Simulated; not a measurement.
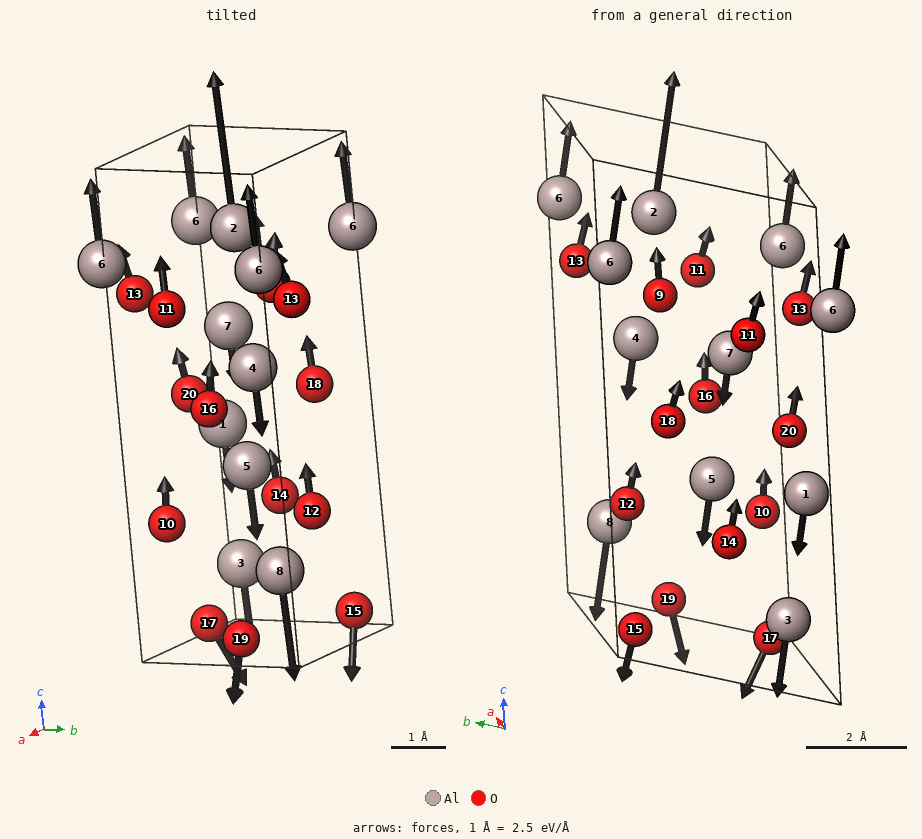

A spheres-only rendering, viewed slightly off an axis and from a general direction. One simulation cell is framed, with atoms on its boundary repeated. The arrows are the computed forces on the atoms.

System: Al$_{2}$O$_{3}$. Electronic-structure method: DFT r2SCAN, scalar-relativistic, plane waves, PAW. Parameters: 500 eV cutoff, the zone sampled with 6×6×3 points, Gaussian smearing of 0.05 eV, no spin polarisation.

Is the structure at rest?

Answer. No. The atoms still feel forces of up to about 6.4 eV/Å, far above a usual threshold of 0.01 to 0.03 eV/Å.

Name the atom under the greatest force.

Answer. Al2, about 6.4 eV/Å.

The structure comes from a structure as deposited in the Crystallography Open Database. The crystal was then opened or pressed together across a cut. It was run through an electronic-structure code as a DFT input.

Time and hardware: the r2SCAN single point behind this (20 atoms in its input) took 32 s (wall time) on 2 threads of Intel Xeon 6975P-C (Granite Rapids), with a peak memory of 1.2 GiB. The host was shared with other jobs. The program was a development build.
